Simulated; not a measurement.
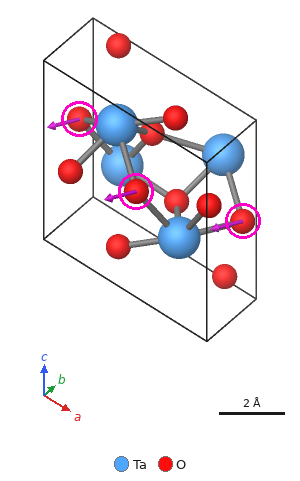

A scan of crystalline Ta2O5 (C2): O5 (one in each cell of 7 atoms) is moved towards the nearest copy of atom 1 (Ta) at 2.141 Å, all else fixed. The picture shows the reference cell. The purple arrows give the direction of positive displacement. The ringed atoms are those of the scanned coordinate. The picture is a ball-and-stick view of the conventional cell (2 times the calculation's cell), seen slightly off an axis. Lengths and directions refer to the drawn axes.

Theory: DFT r2SCAN, scalar-relativistic, plane waves, PAW. (plane-wave cutoff 500 eV; k-point mesh 6 × 6 × 6; occupations gaussian; smearing width 0.05 eV; no spin polarisation). Energies (free energies at the smearing named) are counted from the relaxed crystal.

```xyz
7
Lattice="3.0141 -2.5646 0.0081 3.0141 2.5646 0.0081 -2.7406 0.0000 5.0749" Properties=species:S:1:pos:R:3 pbc="T T T"
Ta    0.3443   -0.1931    1.4940
Ta    2.9432   -0.1931    3.5971
O     0.7862   -1.0676    3.2945
O    -1.5743   -0.3144    4.8730
O     1.6438    1.1447    2.5455
O     4.8619   -0.3144    0.2181
O     2.5013   -1.0676    1.7965
```

**What energies does the calculation give (the displacement: −0.1000, −0.0667, −0.0333, 0.0000, 0.0167, 0.0333, 0.0500, 0.0667, 0.0833, 0.1000 Å)?**

```csv
displacement (Å),ΔE (meV/cell)
−0.1000,79.2
−0.0667,35.8
−0.0333,9.1
0.0000,0.0
0.0167,2.4
0.0333,9.5
0.0500,21.6
0.0667,38.8
0.0833,61.1
0.1000,89.1
```

The lowest computed point lies at the displacement 0.00 Å (0.0 meV/cell). The end points stand at 79.2 meV/cell (−0.10 Å) and 89.1 meV/cell (0.10 Å). A fit over the points gives a curvature at zero of about 17 eV/Å². The well is nearly symmetric. The distortion takes the space group from C2 to P1.

The computed profile:

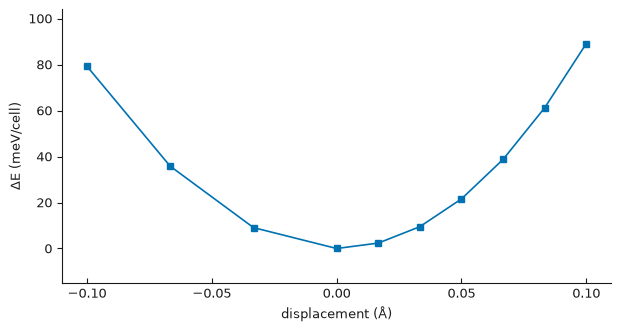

Time and hardware: 10 of the runs behind this (r2SCAN single point; inputs of 7 atoms) needed 7.6 to 14 s of wall time each (median 14 s), on 2 threads of Intel Xeon 6975P-C (Granite Rapids). Launch command: `dft run input.yaml --threads 2 --pin off --max-ram 5120MiB --backend cpu --events-out ev --progress --plain --runs-dir out`. The hosts were shared, so the times are rough. The program was a development build.
